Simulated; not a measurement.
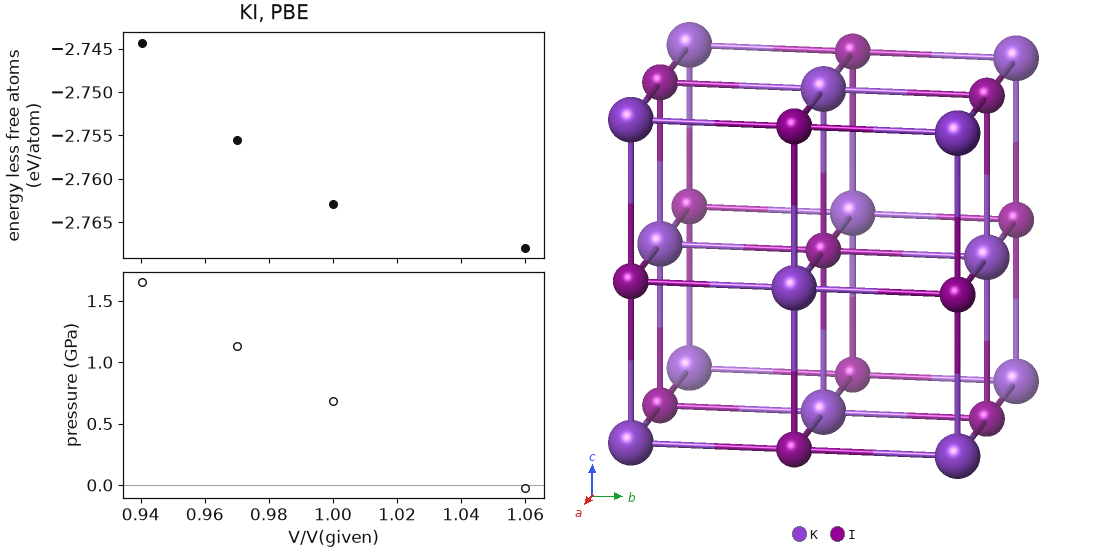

The plot gives the computed energy less free atoms and pressure against V/V(given) for KI, space group Fm-3m (No. 225). The conventional cell is drawn beside the plot.

Cell as given: a = 4.984 Å, b = 4.984 Å, c = 4.984 Å, α = 60.00°, β = 60.00°, γ = 60.00°; 2 atoms.

Calculation: periodic Kohn-Sham DFT of a crystal at fixed atoms, scaled to the stated factor times the given cell; pressure positive in compression, energy less spherical unpolarised free atoms. Level: PBE.

- method: all-electron LAPW
- relativity: scalar
- k mesh: 8×8×8
- occupations: Fermi–Dirac
- smearing width: 0.01 eV
- basis error target: 1 (meV/atom)
- nucleus: Gaussian

V(given) is 43.78 Å³/atom.

How does the energy less free atoms vary with V/V(given)?

Answer. It falls from −2.7443 eV/atom at V/V(given) 0.941 to −2.7680 eV/atom at 1.060.

How does the pressure vary with V/V(given)?

Answer. It falls from 1.653 GPa at V/V(given) 0.941 to −0.021 GPa at 1.060.

Limits of the calculation: no spin-orbit coupling on heavy atoms.

Timing: 4 timed runs behind this (inputs of 2 atoms) took 2.7 to 5.5 s of wall time each, on one thread (processor not recorded). The program was a development build.
